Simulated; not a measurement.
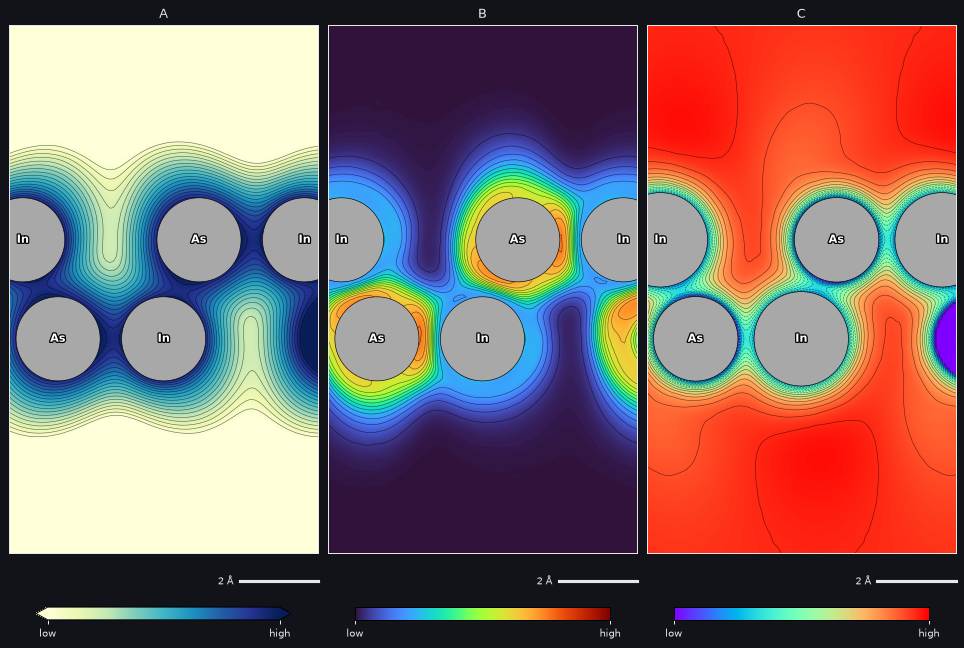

InAs (slab): 3 fields on the (100) plane of the calculation cell, a cut from vacuum to vacuum, with unlabelled colour scales. Grey discs cover the atomic cores.

Changed on purpose from its base cell (repeats removed: 1); not relaxed (largest force 1.1 eV/Å).

These are results of DFT PBE, scalar-relativistic, plane waves, PAW, not measurements.

The panels show electron localisation function, electrostatic potential energy of an electron and valence pseudo-density in some order. Assign them.

Answer. Panel A: valence pseudo-density. Panel B: electron localisation function. Panel C: electrostatic potential energy of an electron (low next to the atoms, rising into the space between them). From the grid: In–As (2.69 Å): ρ is about 0.38 e/Å³ halfway; the ELF peaks at about 0.75 between the atoms; a covalent bond.

The PBE single point behind this (8 atoms in its input) took 74 s of wall time on one thread of Intel Xeon Platinum 8488C (Sapphire Rapids), with a peak memory of 0.96 GiB. The host was shared, so the time is rough. The program was a development build.
